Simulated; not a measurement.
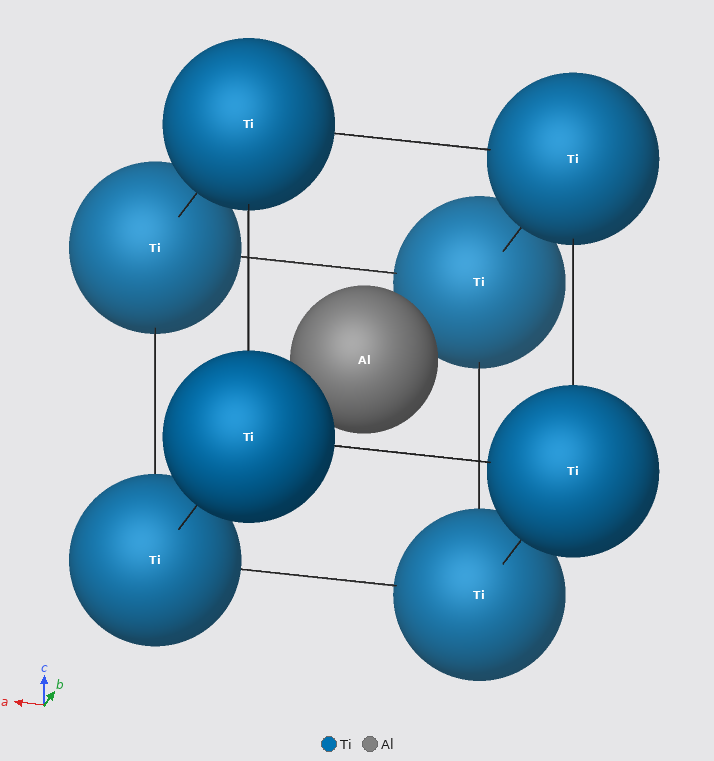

Spheres-only drawing of the structure, looking from a general direction. One unit cell is outlined, and atoms on its boundary appear in each equivalent place.

TiAl, a = 3.25 Å, b = 3.29 Å, c = 3.25 Å, α = 90.00°, β = 90.00°, γ = 90.00°.

Setup: DFT PBE, scalar-relativistic, plane waves, PAW; E_cut = 420 eV, 12×12×12 k-mesh, Gaussian smearing of 0.1 eV, no spin polarisation.

Is the electronic structure metallic or gapped?

Answer. No gap: in this calculation bands cross the Fermi level.

What is the computed pressure?

Answer. The computed pressure is -6.7 GPa (stretched: it would shrink).

It goes back to a structure listed in the Materials Project. The cell was then strained or its atoms displaced on purpose. The program was used for an electronic-structure calculation on it.

At this level of theory the cell isn't at rest (stretched, at -7 GPa), so its distances can differ from those at equilibrium, the more so the softer the solid.

The PBE single point behind this (2 atoms in its input) took 3.6 s (wall time) on one thread (processor not recorded). The command was `dft run input.yaml --threads 1 --pin off --max-ram 1331MiB --backend cpu --events-out ev --progress --plain --runs-dir out`. The program was a development build.
